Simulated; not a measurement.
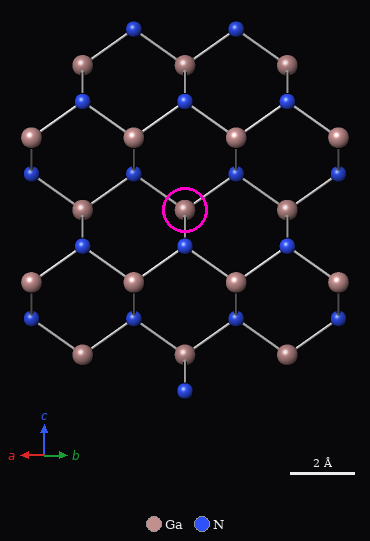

Perfect GaN. Style: ball-and-stick. Shown: the atoms within 6.0 Å of one point, in a slice 3.4 Å thick across the line of sight, along [110].

Level of theory: DFT PBE, scalar-relativistic, plane waves, PAW. Settings: plane-wave cutoff 420 eV; k-point mesh 2 × 2 × 2; occupations gaussian; smearing width 0.01 eV; mesh shifted by (0.5, 0.5, 0.5); no spin polarisation. The cell is small and the k-mesh coarse, so the numbers are rough. The axes drawn are those of the host's conventional cell.

A gallium atom is replaced by yttrium at the ringed place, in charge state 0. The supercell has 32 sites, and the atoms are relaxed at the host's cell.

**How do the neighbours respond?**

In the host the Ga atom has 4 N at 1.97 Å; the Y atom ends with 4 N at 2.18 Å. Of the host's atoms, a nitrogen atom moves furthest from its site, by 0.21 Å. Relaxing the atoms from the host's sites lowers the energy by 2.16 eV. At a tolerance of 0.02 Å the relaxed supercell has space group I-43m.

The relaxed defect, seen from the same direction:

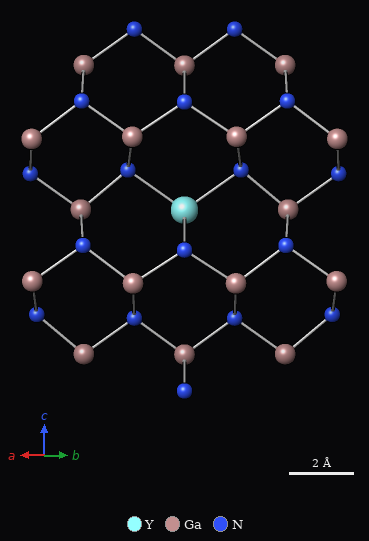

Wall times with 32 atoms in the input, where recorded: PBE single point, 6 s on 4 threads of Arm Neoverse V2; PBE relaxation, 22 s on 4 threads (processor not recorded). The times give a sense of scale, and aren't a controlled comparison. Some machines were shared, so the times are rough. The program was a development build.
